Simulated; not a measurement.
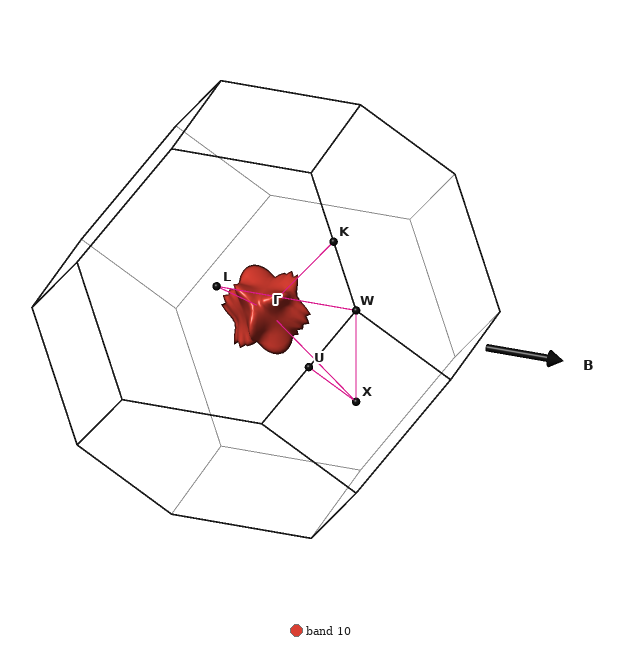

A band of YS (space group Fm-3m, No. 225) with a closed pocket at the Fermi level (other bands may have more); the arrow B points along ⟨110⟩. One band is drawn. The brighter face of a sheet looks towards empty states. Conventional cell: a = 5.49 Å, b = 5.49 Å, c = 5.49 Å, α = 90.00°, β = 90.00°, γ = 90.00°.

Computed with DFT PBEsol, scalar-relativistic, plane waves, PAW; levels and slopes on a dense k mesh at the converged density. No spin polarisation. The levels come from a k mesh of 34×34×34 points. Cell and positions as given, without relaxation.

Estimate the largest cross-section normal to ⟨110⟩, and the quantum-oscillation frequency for a field along ⟨110⟩, of the pocket of band 10 at Γ.

Answer. The electron pocket of band 10 at Γ: about 0.11 Å⁻², so F = ħA/2πe ≈ 1.2 kT; it holds 0.0093 electrons per cell.

Spin-orbit coupling is left out; with Y it can split, shift or remove sheets. Necks and pockets thinner than about two mesh steps aren't resolved, so separate pockets may in truth be joined.

Time and hardware: the run behind this (2 atoms in its input) took 22 s of wall time on one thread of Arm Neoverse V2, with a peak memory of 0.55 GiB. The command was `dft run input.yaml --threads 1 --pin off --max-ram 3072MiB --backend cpu --events-out ev --progress --plain --runs-dir out`. The host was shared, and the program was a development build.
